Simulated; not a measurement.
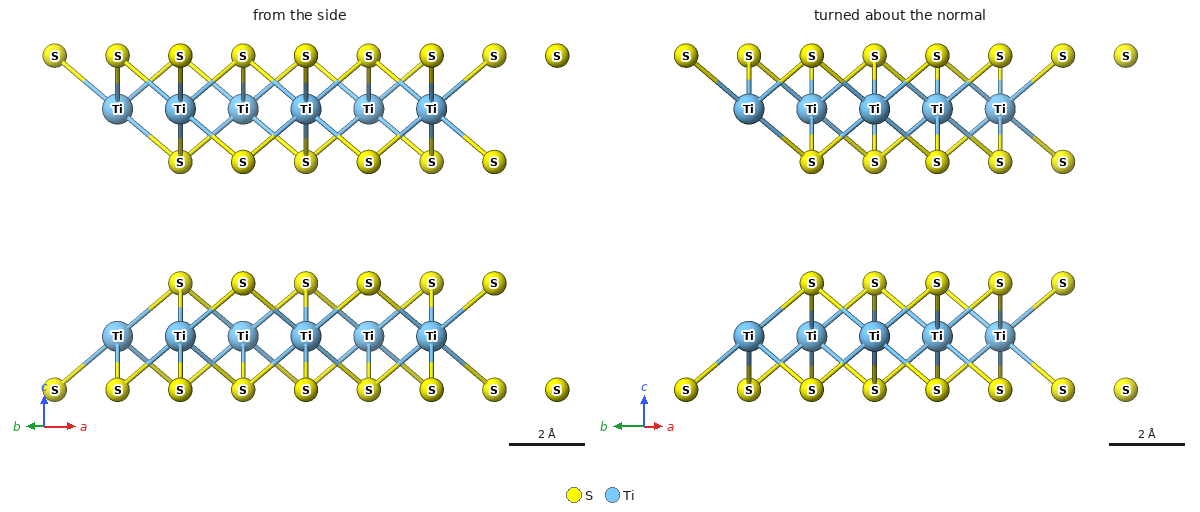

A ball-and-stick picture of a periodic slab, seen from the side and turned about the normal. The surface normal points up in side views; the vacuum is left out. 3×2 cells are drawn in the plane, with atoms at the edges repeated.

The cell holds 2 Ti, 4 S.

Question: Name the terminations.

Answer: The top face ends in S, the bottom face in S. The two faces are alike.

Question: What is its extent along the surface normal?

Answer: About 9 Å from the lowest to the highest atom.

Question: Name the atomic layers in order from the top face down.

Answer: Six planes: S / Ti / S / S / Ti / S.

The structure comes from a structure based on an entry of the Materials Project, from which a slab or single sheet was cut. The atoms were relaxed in a fixed cell with DFT PBE+D3(BJ), scalar-relativistic, plane waves, PAW.

Run time: the PBE+D3(BJ) relaxation behind this (6 atoms in its input) took 1.7 min of wall time on 2 threads (processor not recorded). The program was a development build.
